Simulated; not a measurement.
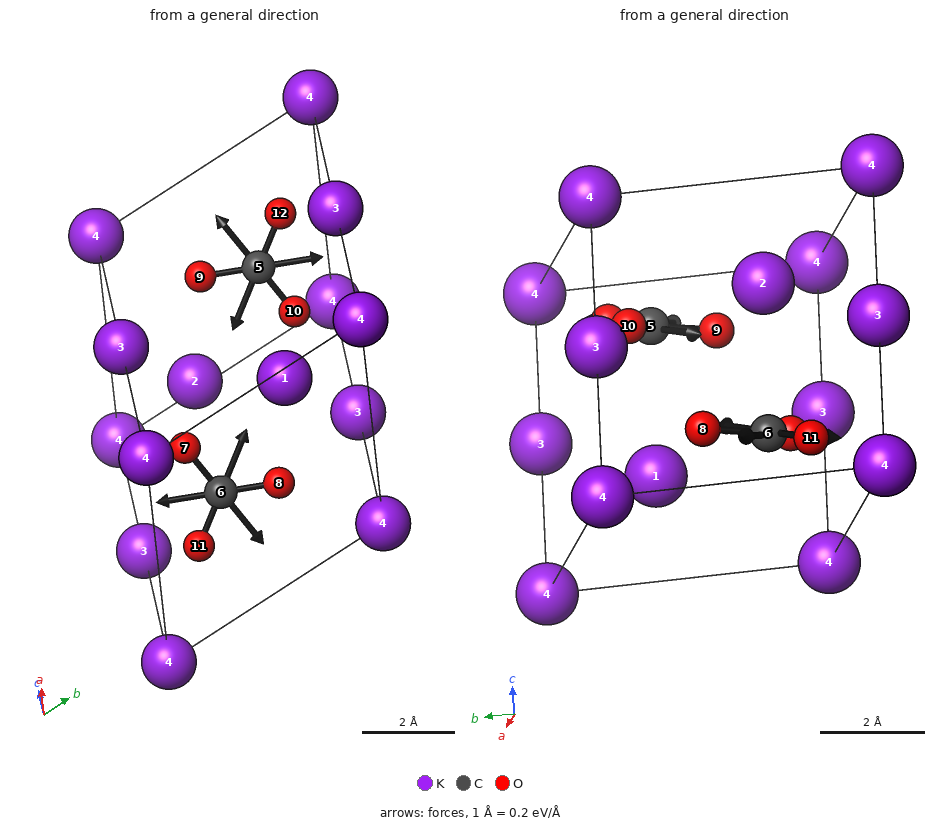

This spheres-only model is shown from two general directions. Lines trace the edges of the cell (the run's own, in a reduced setting). The arrows are the computed forces on the atoms.

System: K₂CO₃. Computational set-up: DFT, PBE0, plane waves, PAW, a plane-wave cutoff of 420 eV, k-points about 0.47 Å⁻¹ apart, no spin polarisation.

**Are the atoms in equilibrium?**

No. The atoms still feel forces of up to about 0.5 eV/Å, far above a usual threshold of 0.01 to 0.03 eV/Å.

Starting structure: a structure listed in the Materials Project. Earlier steps of the study may have refined or changed the cell and positions. It went into a calculation with the program.

Timing: the PBE0 single point behind this (12 atoms in its input) needed 28 s of wall time on one NVIDIA H100 GPU, with 2 threads of AMD EPYC 7R13 (Zen 3). The host was shared, and the program was a development build.
